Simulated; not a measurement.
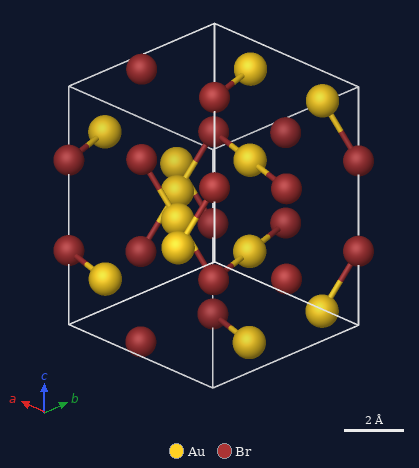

View from a general direction, drawn as a ball-and-stick model. The conventional unit cell is drawn as a box.

AuBr, space group I4_1/amd (No. 141), a = 7.02 Å, b = 7.02 Å, c = 9.08 Å, α = 90.00°, β = 90.00°, γ = 90.00°.

The calculation used an electronic-structure code, DFT PBE+D3(BJ), scalar-relativistic, plane waves, PAW, with a basis cut at 420 eV, k-points about 0.21 Å⁻¹ apart, Gaussian smearing of 0.02 eV, no spin polarisation.

> What does the calculation say: metal or gapped?

A semiconductor at this level, with a gap of 1.72 eV on the k-mesh (the true edges may lie between mesh points, so the gap can be somewhat smaller).

Origin of the cell: a structure as deposited in the Crystallography Open Database. The geometry was optimised with DFT PBE+D3(BJ), scalar-relativistic, plane waves, PAW.

Time and hardware: the PBE+D3(BJ) cell relaxation behind this (8 atoms in its input) took 43 s (wall time) on 4 threads of Arm Neoverse V1, with a peak memory of 0.82 GiB. The host was shared, so the time is rough. The program was a development build.
